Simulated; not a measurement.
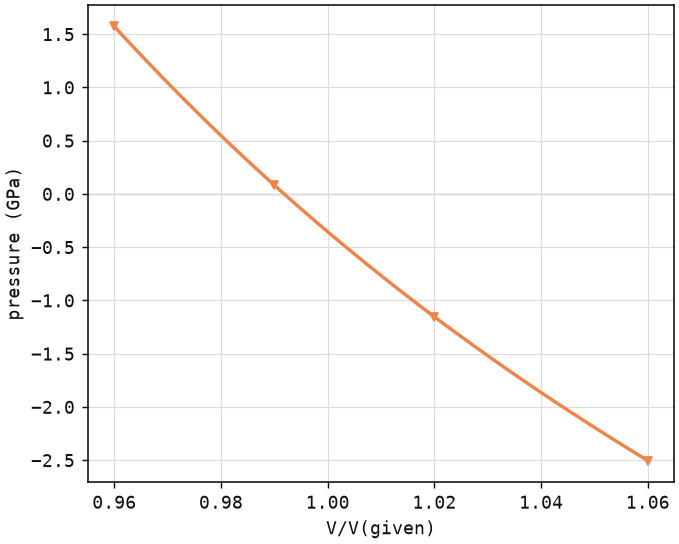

Pressure against V/V(given) for Sn, space group Fd-3m (No. 227).

V(given) is 34.19 Å³/atom.

The pressure falls from 1.572 GPa at V/V(given) 0.96 to −2.504 GPa at 1.06, and changes sign near 0.99.

How it was computed, with an electronic-structure code: periodic Kohn-Sham DFT of a crystal at fixed atoms, scaled to the stated factor times the given cell; pressure positive in compression. Level: LDA.

```
       setting            value
        method  frozen-core PAW
    relativity           scalar
        k mesh            9×9×9
   occupations      Fermi–Dirac
smearing width          0.03 eV
   wave cutoff           420 eV
       PAW set           soft_2
```

The given structure:
```cif
data_structure
_symmetry_space_group_name_H-M 'P 1'
_symmetry_Int_Tables_number 1
_cell_length_a 4.5900
_cell_length_b 4.5900
_cell_length_c 4.5900
_cell_angle_alpha 60.000
_cell_angle_beta 60.000
_cell_angle_gamma 60.000
_cell_volume 68.38
loop_
_atom_site_label
_atom_site_type_symbol
_atom_site_fract_x
_atom_site_fract_y
_atom_site_fract_z
_atom_site_occupancy
Sn1 Sn 0.50000 0.50000 0.50000 1
Sn2 Sn 0.75000 0.75000 0.75000 1
```

Note: PAW files made with PBE.

Input of one of the runs behind the figure:
```
crystal:
  lattice:
    - [0.0, 3.2670946662, 3.2670946662]
    - [3.2670946662, 0.0, 3.2670946662]
    - [3.2670946662, 3.2670946662, 0.0]
  atoms:
    - { symbol: Sn, position: [0.5, 0.5, 0.5] }
    - { symbol: Sn, position: [0.75, 0.75, 0.75] }
kpoints:
  mp_grid: { grid: [9, 9, 9] }
scf:
  occupations: { method: fermi_dirac, width: 0.03 }
hamiltonian:
  xc: lda
  pseudopotentials: { kind: paw }
output:
  forces: true
  stress: true
  eigenvalues: true
  efg: { contact_densities: true }
  write_density: true
  write_potential: true
  elf: true
  volumetric_format: npy
```

Command:
```bash
dft run input.yaml --threads 1 --pin off --max-ram 3072MiB --backend cpu --events-out ev --progress --plain --runs-dir out
```

Cost: 4 timed runs behind this (inputs of 2 atoms) needed 3.2 to 4.4 s of wall time each, on one thread of Arm Neoverse V1 or Arm Neoverse V2. The hosts were shared, so the times are rough. The program was a development build.
